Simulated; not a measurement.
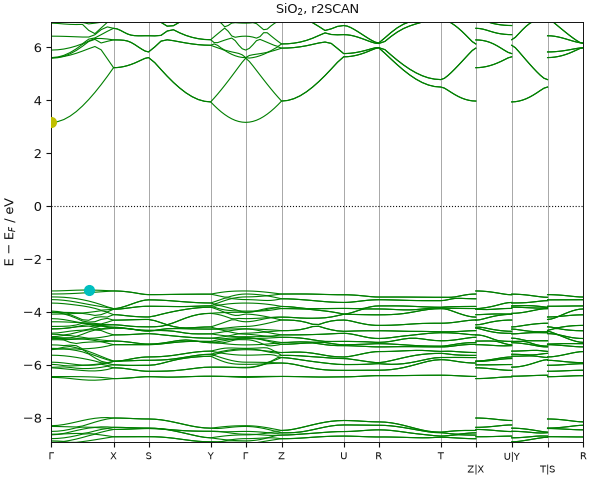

Write a caption that states what the plot shows.

Band structure of SiO2, space group Pnnm (No. 58), 24 atoms in the cell. Computed with an electronic-structure code: DFT r2SCAN, scalar-relativistic, plane waves, PAW, no spin polarisation, 6×4×4 k mesh, 500 eV cutoff, Gaussian smearing of 0.02 eV. Energies are counted from the Fermi level.

An insulator. The gap along this path is 6.34 eV, from the valence-band top between Γ and X to the conduction-band bottom at Γ; the smallest direct gap, at Γ, is only slightly larger at 6.37 eV. The top valence band spans 0.3 eV and the lowest conduction band 2.8 eV; the flat valence band points to heavy, poorly mobile holes. The direct gaps are 7.29 eV at Z, 8.96 eV at S and 8.44 eV at X.

Cost: the r2SCAN single point behind this (24 atoms in its input) took 4.8 min of wall time on 4 threads of Intel Xeon Platinum 8175M (Skylake/Cascade Lake), with a peak memory of 4.8 GiB. The host was shared, and the program was a development build.
